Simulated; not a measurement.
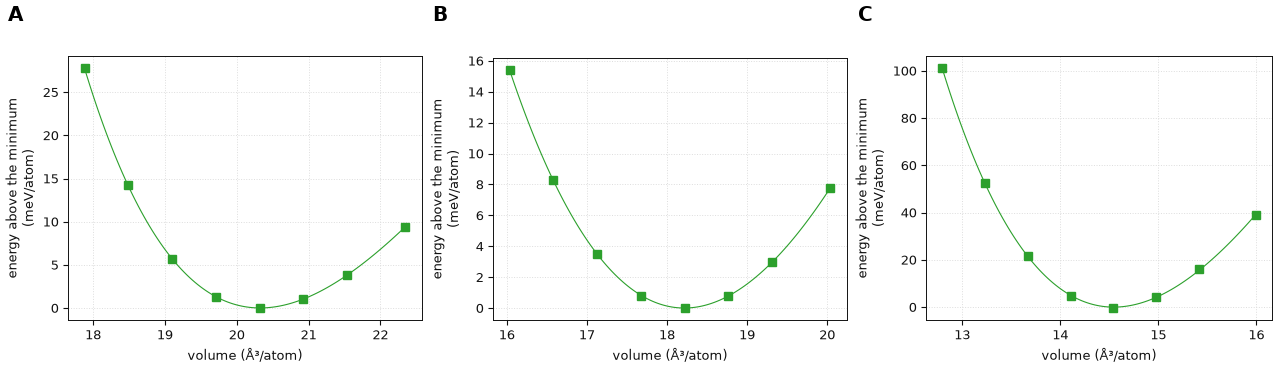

Each panel shows the energy above the minimum against volume for one of these solids: HgO, I4/mmm (No. 139); Li, Fm-3m (No. 225); PbO, P4/nmm (No. 129).

Method: third-order Birch-Murnaghan fit to density functional energies at scaled volumes of the given relaxed cell, shape and atoms relaxed at each volume (as far as symmetry leaves them free); energies count from the fitted minimum; plane waves with PAW datasets, Γ-centred k mesh. Level: PBE with D3(BJ), no spin polarisation.

### Match the panels to the solids.

A is PbO (energy above the minimum from 0.0 meV/atom to 27.8 meV/atom, V0 20.33 Å³/atom, B0 20.4 GPa); B is Li (energy above the minimum from 0.0 meV/atom to 15.4 meV/atom, V0 18.22 Å³/atom, B0 15.7 GPa); C is HgO (energy above the minimum from −0.4 meV/atom to 101.0 meV/atom, V0 14.55 Å³/atom, B0 111 GPa).

For HgO, limits of the calculation: structure snapped to symmetry.

For PbO, limits of the calculation: pressure derivative unusual.

Timing: 24 of the runs behind this took 1.2 s to 3.1 min of wall time each (median 40 s), on one thread of Arm Neoverse V1 or Arm Neoverse V2. The hosts were shared, and the program was a development build.
